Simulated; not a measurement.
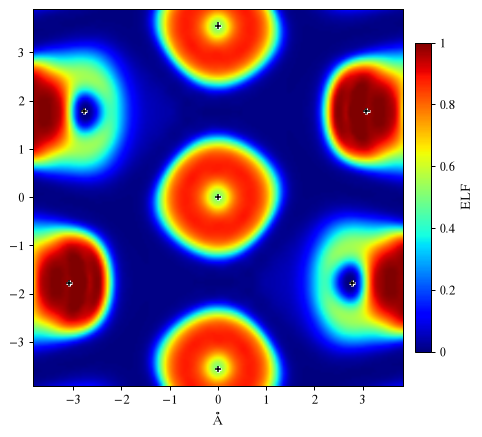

The ELF on a plane through atoms (crosses mark nuclei in the plane).

Level of theory: DFT PBE, scalar-relativistic, plane waves, PAW.

Candidates:
A. PC$_{15}$ (cell charge +1, with a compensating background) (cell with a defect), a = 5.05 Å, b = 5.05 Å, c = 5.05 Å, α = 60.00°, β = 60.00°, γ = 60.00°. 
B. SrTiO$_{3}$, a = 3.94 Å, b = 3.94 Å, c = 3.94 Å, α = 90.00°, β = 90.00°, γ = 90.00°. Space group Pm-3m; computed without spin polarisation.
C. KHCO$_{2}$, a = 5.96 Å, b = 6.97 Å, c = 7.12 Å, α = 90.00°, β = 90.00°, γ = 90.00°. Space group Cmcm; a cell that goes back to a database of computed crystals (as listed there, or changed since), not necessarily the ambient phase.

### Which candidate gave the map?

Candidate C: KHCO$_{2}$ on the (100) plane of the conventional cell, which holds K, H and C.

Run times: 3 timed runs behind this (inputs of 5 to 16 atoms) took 9 to 57 s of wall time each, on 2 to 4 threads of Intel Xeon Platinum 8375C (Ice Lake) or Intel Xeon at 2.5 GHz (Skylake/Cascade Lake). The hosts were shared, and the program was a development build.
